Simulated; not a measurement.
## Run report: SnO, geometry relaxation (part 2 of 2)

Continued. System: SnO (P4/nmm, 4 atoms in the cell). Method: DFT PBEsol, scalar-relativistic, plane waves, PAW, no spin polarisation; cutoff 420 eV, 12×12×12 k-mesh, Gaussian smearing of 0.1 eV. The structure derives from a Materials Project entry. It belongs to a series of runs on one base structure; here: relaxed at 90 GPa.

Geometry of the input (Å; fractional positions):
```
3.3881  0.0000  0.0000
0.0000  3.3881  0.0000
0.0000  0.0000  3.7614
Sn 0.0000  0.5000  0.2999
Sn 0.5000  0.0000  0.7001
O  0.5000  0.5000  0.0000
O  0.0000  0.0000  0.0000
```

## What the program printed, continued
```
SCF iter   1: F=—  HF=-13017.230648 eV  |F-HF|=—  |Δ(HF+E_count)|=         —  Δρ=1.10e-4  dr2=3.41e-6  ethr=8.51e-9  ⟨swp⟩=3.0  Hψ=27929  notcnv=0
preconditioner: auto → Kerker (q_TF=auto, 2.707 Å⁻¹)  [metal: Δε(μ)=0.056 eV  Ē_g=20.503 eV  σ=0.100 eV  W_gap=0.31  n_scr=18 (ndim 8)  ℏωp=36.3 eV  f_vac=0.000  D(μ)=0.44/eV (n_scr^D=0)]
SCF iter   2: F=—  HF=-13017.230555 eV  |F-HF|=—  |Δ(HF+E_count)|=   9.23e-5  Δρ=6.71e-5  dr2=1.40e-6  ethr=8.51e-9  ⟨swp⟩=1.0  Hψ=4706  notcnv=0
SCF iter   3: F=-13017.230555 eV  HF=-13017.230555 eV  |F-HF|=3.98e-8  |Δ(HF+E_count)|=   2.31e-7  Δρ=1.39e-5  dr2=8.74e-8  ethr=5.00e-10  ⟨swp⟩=8.3  Hψ=34543  notcnv=0
SCF 8 converged in 3 iterations: F = -13017.230555 eV  dr2 = 8.74e-8
relax step   8: F+E_penalty+E_count = -13017.23055501 eV  Δ(F+E_penalty+E_count) = +1.069e-2 eV  max|allowed force component| = 2.225e-5 eV/Å  Δτ_max = 0.0004 Å  P = +90.034 GPa  Ω = 41.931 Å³  energy of the carried Pulay correction = +8.809e-5 eV  (3 SCF iters, dr2 threshold 2.00e-7 eV, accepted)
iter 1 solved again at ethr=5.48e-8 eV; its pass at ethr=3.10e-3 eV (dr2=2.19e-5 eV) is discarded
SCF iter   1: F=—  HF=-13017.230545 eV  |F-HF|=—  |Δ(HF+E_count)|=         —  Δρ=1.65e-5  dr2=9.62e-8  ethr=5.48e-8  ⟨swp⟩=3.6  Hψ=33734  notcnv=0
SCF iter   2: F=—  HF=-13017.230453 eV  |F-HF|=—  |Δ(HF+E_count)|=   9.23e-5  Δρ=9.33e-6  dr2=3.62e-8  ethr=2.41e-10  ⟨swp⟩=2.3  Hψ=8371  notcnv=0
SCF iter   3: F=—  HF=-13017.230453 eV  |F-HF|=—  |Δ(HF+E_count)|=   1.88e-9  Δρ=3.64e-6  dr2=6.64e-9  ethr=9.04e-11  ⟨swp⟩=1.0  Hψ=4724  notcnv=0
SCF iter   4: F=-13017.230453 eV  HF=-13017.230453 eV  |F-HF|=7.28e-12  |Δ(HF+E_count)|=   1.37e-9  Δρ=5.87e-7  dr2=8.97e-11  ethr=1.00e-12  ⟨swp⟩=6.9  Hψ=29655  notcnv=0
SCF 9 converged in 4 iterations: F = -13017.230453 eV  dr2 = 8.97e-11
relax step   9: F+E_penalty+E_count = -13017.23045272 eV  Δ(F+E_penalty+E_count) = +1.023e-4 eV  max|allowed force component| = 1.594e-4 eV/Å  Δτ_max = 0.0000 Å  P = +90.032 GPa  Ω = 41.931 Å³  stress off target by 4.09e-2 GPa  SCF on the basis re-selected at this cell (its energy is not comparable with the rows above)  (4 SCF iters)
```

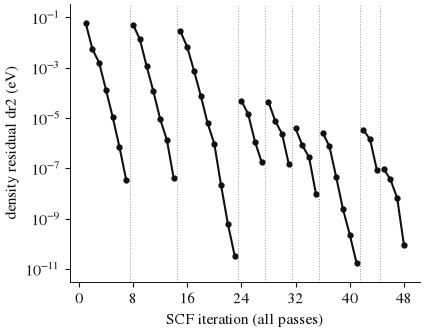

Fig. 1: Convergence of the self-consistent field: density residual dr2 against the SCF iteration. The dotted lines part the SCF passes of the relaxation: geometry steps, rejected trials and re-solves on a re-selected basis. The 9 passes take 3 to 9 iterations each, 48 in all.

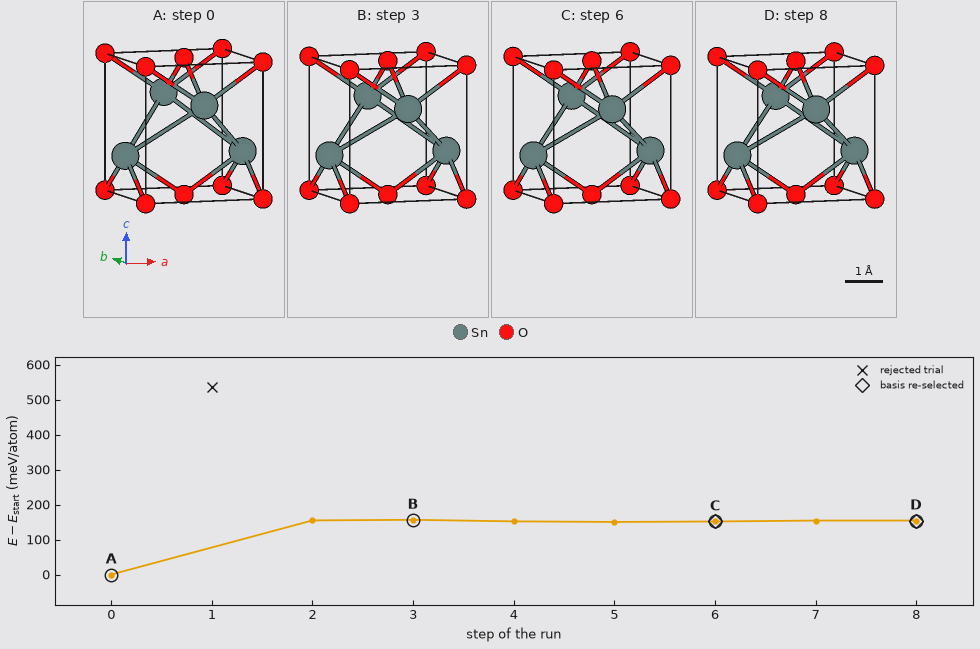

Fig. 2: Frames of the relaxation (ball-and-stick view of the cell of the calculation, seen slightly off an axis) above the curves, on which the letters mark them (the first geometry is step 0 here and step 1 in the log).

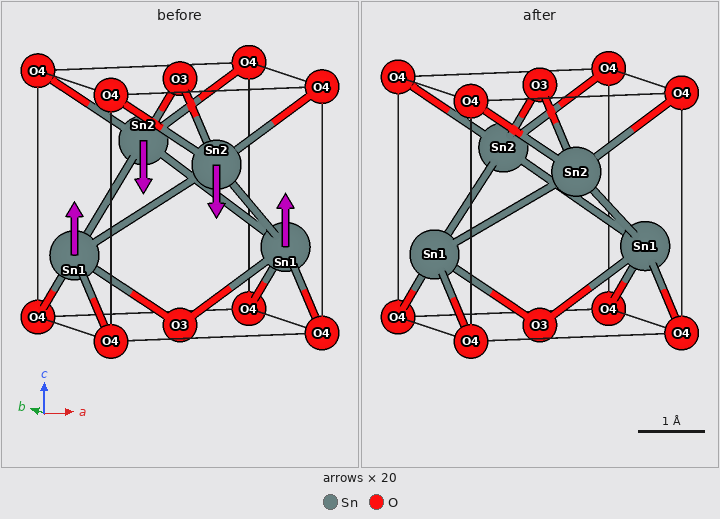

Fig. 3: Before (left) and after (right) the relaxation, at one scale (ball-and-stick view of the cell of the calculation, seen slightly off an axis). The pink arrows give the displacements (without the part carried along by the change of the cell), magnified 20 times. The energy rises by 154 meV per atom in 6 geometry steps. Largest force component: 1.1 eV/Å at the start, 0.00016 eV/Å at the end. Pressure: 80.84 GPa at the start and 90.03 GPa at the end. The line search rejected the trial step at point 1 (counted from 0) and went back. The largest moves relative to the cell, 0.042 Å, are those of Sn1 and Sn2. O stays in place. The drawn cell changes as follows: a = b 3.388 → 3.381 Å (−0.2 %), c 3.761 → 3.668 Å (−2.5 %); the volume changes by −2.9 %. Among the contacts that change: Sn1–Sn2 2.829 → 2.763 Å, Sn1–O3 2.035 → 2.040 Å. The space group stays P4/nmm (No. 129). The energy change given includes the shifts at the re-selections in mid-walk, which come without any move. A last SCF at the same geometry on a re-selected plane-wave basis shifts the energy by +0.0 meV per atom. (Atoms are counted from 1 in the order of the input.)

```
basis re-selected at this cell: Δ(F+E_penalty+E_count) = +1.023e-4 eV, ΔP = -0.002 GPa vs the last step (what re-selecting the basis moved, of the pressure what is left beyond the Pulay correction that the steps carried, after the strain that the cell walked since its last selection, with what the two solves' SCF thresholds leave and, on support functions, any second-order correction that the steps lacked; it is no measure of the basis error at this ecutwfc). This SCF's stress stands 4.09e-2 GPa from its target on what of the cell is left free (relax.cell.stress_tol is 8.00e-2 GPa) and its largest allowed force component is 1.59e-4 eV/Å (relax.f_tol is 8.00e-3 eV/Å): within both
SCF converged after 4 iterations
Free energy (F): -13017.230453 eV
Harris-Foulkes:  -13017.230453 eV  (|F-HF|=7.28e-12)
Internal energy: -13017.228262 eV  (E = F + TS)
E sigma→0 (E₀):  -13017.229358 eV
Entropy (-TS):   -0.002190 eV (-0.548 meV/atom)
Fermi energy:    19.679827 eV
--- Per-component energies (eV) ---
  E_band       = 145.329881
  E_kinetic    = 759.109530
  E_local      = -1353.220896  (includes V_loc(G=0)·N_el)
  E_nonlocal   = 41.397708
  E_hartree    = 943.914361
  E_xc         = -914.536326
  E_vxc        = -395.017619  (∫ρ·V_xc dr)
  E_paw        = -8444.883059  (= ΣΔE_a)
  E_vpaw       = -794.772710  (= ΣTr[D̂ρ^β])
  E_aug_tail   = 0.005051  (compensation charges beyond the density's cutoff)
  E_ewald      = -4049.654888
  E_core_change = 0.640255  (= ΣΔE_core)
  E_smearing   = -0.002190  (= −TS)
  E_closure    = -0.000000  (closes the sum)
  Σ components = -13017.230453   (vs F -13017.230453, Δ=0.00e0)
--- Forces (eV/Å), atoms counted from 1 ---
  atom   1  Sn     0.00000000     0.00000000    -0.00015943
  atom   2  Sn    -0.00000000     0.00000000     0.00015943
  atom   3  O     -0.00000000     0.00000000     0.00000000
  atom   4  O      0.00000000     0.00000000    -0.00000000
  max |Σ_I F_I| component: 0.00e0 eV/Å
--- Stress (GPa, compression-positive) ---
       90.027871       0.000000      -0.000000
        0.000000      90.027871      -0.000000
       -0.000000      -0.000000      90.040938
  P = ⅓ Tr σ = 90.0322 GPa (900.322 kbar)
--- Band table (eV; the first three rows and the last of 196) ---
  k-point 0: bands = ["-4.2023", "-4.1468", "-3.1022", "-3.1022", "-3.0471", "-3.0443", "-2.7852", "-2.5995", "-2.5576", "-2.5576", "-2.3976", "1.5088", "9.7518", "10.4363", "10.6494", "10.6494", "14.7452", "15.5099", "15.5099", "20.2137", "23.6034", "23.6034", "25.1938", "25.6347"]
  k-point 1: bands = ["-4.1821", "-4.1245", "-3.0964", "-3.0964", "-3.0405", "-3.0330", "-2.8079", "-2.6004", "-2.5709", "-2.5709", "-2.4016", "1.5074", "8.8195", "10.7056", "10.7056", "11.4612", "14.7261", "15.5172", "15.5172", "20.2618", "23.2596", "23.2596", "24.8701", "25.7480"]
  k-point 2: bands = ["-4.1233", "-4.0632", "-3.0790", "-3.0790", "-3.0296", "-2.9919", "-2.8739", "-2.6089", "-2.6089", "-2.6037", "-2.4127", "1.5030", "7.7421", "10.8632", "10.8632", "12.8117", "14.6734", "15.5354", "15.5354", "20.4083", "22.4865", "22.4865", "24.1385", "26.0642"]
  k-point 195: bands = ["-4.2219", "-4.2219", "-2.9705", "-2.9705", "-2.9058", "-2.9058", "-2.7091", "-2.7091", "-2.6128", "-2.6128", "0.4906", "0.4906", "8.0749", "8.0749", "10.2794", "10.2794", "14.7429", "14.7429", "16.4039", "16.4039", "21.8681", "21.8681", "27.9328", "27.9328"]
--- Relaxed structure (7 steps of the walk, 6 accepted, 2 SCFs on fresh bases) ---
  F+E_penalty+E_count = -13017.23045272 eV   max|allowed force component| = 1.594e-4 eV/Å   (the final SCF, on the basis selected at the relaxed cell)
  cell:  # Å, volume = 41.9306 Å³
    - [3.3811229750659164, 0.0, 0.0]
    - [0.0, 3.3811229750659164, 0.0]
    - [0.0, 0.0, 3.6678314125038796]
  atoms:
    - { symbol: Sn, position: [9.992146641500983e-37, 0.5, 0.3112880228085204] }
    - { symbol: Sn, position: [0.5, -2.6888589052650214e-38, 0.6887119771914799] }
    - { symbol: O, position: [0.5, 0.5, 1.4412277541748842e-20] }
    - { symbol: O, position: [-1.443310070439031e-36, 2.862333673346636e-38, 1.4412277541748842e-20] }
```

## Trajectory as extended XYZ (Å, eV, eV/Å), 9 frames, from step=1 to step=9
```
4
Lattice="3.3881 0.0000 0.0000 0.0000 3.3881 0.0000 0.0000 0.0000 3.7614" Properties=species:S:1:pos:R:3:forces:R:3 step=1 energy=-13017.84733 pressure_GPa=80.84
Sn    0.0000    1.6940    1.1280    0.0000   0.0000   1.1043
Sn    1.6940    0.0000    2.6333    0.0000   0.0000  -1.1043
O     1.6940    1.6940    0.0000    0.0000   0.0000   0.0000
O     0.0000    0.0000    0.0000    0.0000   0.0000   0.0000
4
Lattice="3.3272 0.0000 0.0000 0.0000 3.3272 0.0000 0.0000 0.0000 3.5780" Properties=species:S:1:pos:R:3:forces:R:3 step=2 energy=-13015.69880 pressure_GPa=115.75 accepted=F
Sn    0.0000    1.6636    1.1663    0.0000   0.0000  -1.3581
Sn    1.6636    0.0000    2.4118    0.0000   0.0000   1.3581
O     1.6636    1.6636    0.0000    0.0000   0.0000   0.0000
O     0.0000    0.0000    0.0000    0.0000   0.0000   0.0000
4
Lattice="3.3781 0.0000 0.0000 0.0000 3.3781 0.0000 0.0000 0.0000 3.6735" Properties=species:S:1:pos:R:3:forces:R:3 step=3 energy=-13017.22886 pressure_GPa=90.82
Sn    0.0000    1.6890    1.1384    0.0000   0.0000   0.1853
Sn    1.6890    0.0000    2.5351    0.0000   0.0000  -0.1853
O     1.6890    1.6890    0.0000    0.0000   0.0000   0.0000
O     0.0000    0.0000    0.0000    0.0000   0.0000   0.0000
4
Lattice="3.3763 0.0000 0.0000 0.0000 3.3763 0.0000 0.0000 0.0000 3.6762" Properties=species:S:1:pos:R:3:forces:R:3 step=4 energy=-13017.22205 pressure_GPa=90.70
Sn    0.0000    1.6881    1.1421    0.0000   0.0000   0.0633
Sn    1.6881    0.0000    2.5341    0.0000   0.0000  -0.0633
O     1.6881    1.6881    0.0000    0.0000   0.0000   0.0000
O     0.0000    0.0000    0.0000    0.0000   0.0000   0.0000
4
Lattice="3.3790 0.0000 0.0000 0.0000 3.3790 0.0000 0.0000 0.0000 3.6730" Properties=species:S:1:pos:R:3:forces:R:3 step=5 energy=-13017.23985 pressure_GPa=90.17
Sn    0.0000    1.6895    1.1427    0.0000   0.0000   0.0072
Sn    1.6895    0.0000    2.5303    0.0000   0.0000  -0.0072
O     1.6895    1.6895    0.0000    0.0000   0.0000   0.0000
O     0.0000    0.0000    0.0000    0.0000   0.0000   0.0000
4
Lattice="3.3800 0.0000 0.0000 0.0000 3.3800 0.0000 0.0000 0.0000 3.6719" Properties=species:S:1:pos:R:3:forces:R:3 step=6 energy=-13017.24654 pressure_GPa=90.00
Sn    0.0000    1.6900    1.1426    0.0000   0.0000  -0.0001
Sn    1.6900    0.0000    2.5293    0.0000   0.0000   0.0001
O     1.6900    1.6900    0.0000    0.0000   0.0000   0.0000
O     0.0000    0.0000    0.0000    0.0000   0.0000   0.0000
4
Lattice="3.3800 0.0000 0.0000 0.0000 3.3800 0.0000 0.0000 0.0000 3.6719" Properties=species:S:1:pos:R:3:forces:R:3 step=7 energy=-13017.24124 pressure_GPa=89.86
Sn    0.0000    1.6900    1.1426    0.0000   0.0000  -0.0025
Sn    1.6900    0.0000    2.5293    0.0000   0.0000   0.0025
O     1.6900    1.6900    0.0000    0.0000   0.0000   0.0000
O     0.0000    0.0000    0.0000    0.0000   0.0000   0.0000
4
Lattice="3.3811 0.0000 0.0000 0.0000 3.3811 0.0000 0.0000 0.0000 3.6678" Properties=species:S:1:pos:R:3:forces:R:3 step=8 energy=-13017.23056 pressure_GPa=90.03
Sn    0.0000    1.6906    1.1418    0.0000   0.0000   0.0000
Sn    1.6906    0.0000    2.5261    0.0000   0.0000   0.0000
O     1.6906    1.6906    0.0000    0.0000   0.0000   0.0000
O     0.0000    0.0000    0.0000    0.0000   0.0000   0.0000
4
Lattice="3.3811 0.0000 0.0000 0.0000 3.3811 0.0000 0.0000 0.0000 3.6678" Properties=species:S:1:pos:R:3:forces:R:3 step=9 energy=-13017.23045 pressure_GPa=90.03
Sn    0.0000    1.6906    1.1418    0.0000   0.0000  -0.0002
Sn    1.6906    0.0000    2.5261    0.0000   0.0000   0.0002
O     1.6906    1.6906    0.0000    0.0000   0.0000   0.0000
O     0.0000    0.0000    0.0000    0.0000   0.0000   0.0000
```

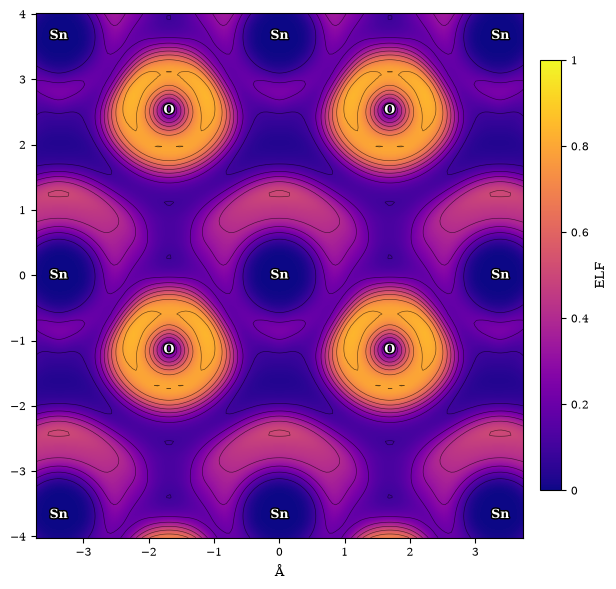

Fig. 4: Electron localisation function on the (010) plane of the conventional cell. Atoms in the plane: Sn and O. Sn–O (2.04 Å): the ELF is about 0.20 at the midpoint; a polar contact without a shared pair, in a metal. In a PAW calculation such maps are meaningful between the atoms, not at the nuclei.

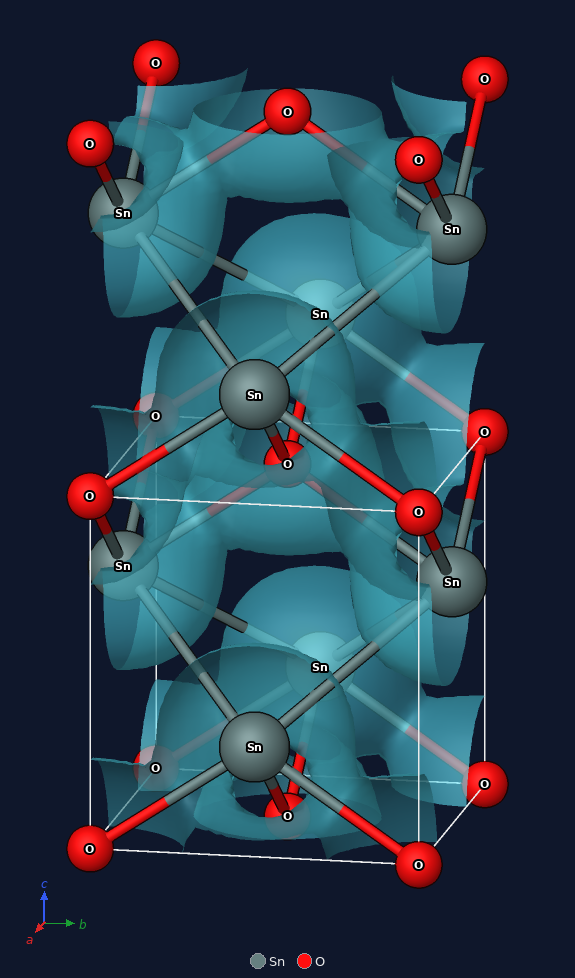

Fig. 5: Isosurface of the valence charge density (pseudo) at 0.5 e/Å³ (cyan), seen slightly off an axis. Sticks mark near contacts. The outline is the cell set on symmetry axes. At this value the density is joined into sheets; it holds about 85 % of the electrons treated as valence (semicore included). It is pinched off along the Sn–Sn (2.76 Å) contacts. On the grid the lowest density along these lines, outside the cores, is 0.69 e/Å³ (Sn–O, 2.04 Å) and 0.36 e/Å³ (Sn–Sn, 2.76 Å).

Cost: the run behind this (4 atoms in its input) needed 2.3 min of wall time on one thread of Arm Neoverse V1, with a peak memory of 0.45 GiB. Command: `dft run input.yaml --threads 1 --pin off --max-ram 2560MiB --backend cpu --events-out ev --progress --plain --runs-dir out`. The host was shared, so the time is rough. The program was a development build.
